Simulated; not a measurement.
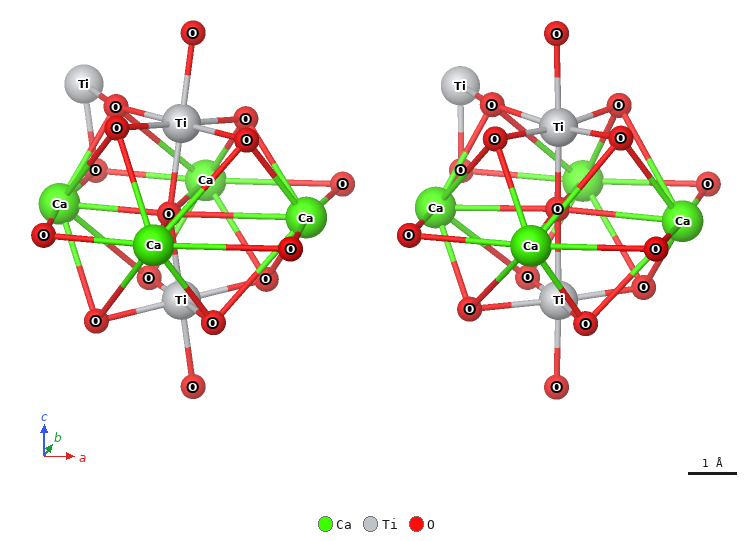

Two geometries of a crystal of CaTiO$_{3}$ (set up in P1), drawn at one scale. One is the start of a relaxation, the other its converged end. A ball-and-stick model of the atoms within 4.2 Å of the atom that moves most (axes of the cell of the calculation (origin shifted)), seen slightly off an axis.

Level of theory: DFT PBEsol+U, scalar-relativistic, plane waves, PAW. Set-up: plane-wave cutoff 420 eV; k-point mesh 2 × 2 × 2; occupations gaussian; smearing width 0.02 eV; mesh shifted by (0.5, 0.5, 0.5); U Ti 3.0 eV; no spin polarisation; atoms relaxed in a fixed cell; force threshold 0.03 eV/Å; at most 25 steps.

**Which geometry has the lower energy?**

The left one is the relaxed one. After 4 geometry steps the energy has fallen by 32.0 meV per atom. Largest force component: 2.7 eV/Å at the start, 0.0032 eV/Å at the end. The largest move is that of an O atom, 0.31 Å roughly along [−3 −3 −1]. By element the largest moves are O 0.31 Å, Ca 0.13 Å, Ti 0.09 Å. The lattice vectors keep their values. Some distances before and after: Ca–O 2.371 → 2.669 Å, Ca–O 2.643 → 2.936 Å, Ca–O 2.711 → 2.425 Å, Ca–O 2.704 → 2.935 Å. Among the angles between lasting bonds that change: Ti–O–Ti 178.2° → 162.4°, Ca–O–Ti 91.9° → 82.7°, Ca–O–Ti 87.8° → 96.6°. The space group (tolerance 0.01 Å) goes from P1 (No. 1) to C2/m (No. 12). Cost: 12 s on 8 threads of Arm Neoverse V2, on a shared host, peak memory 0.75 GiB.
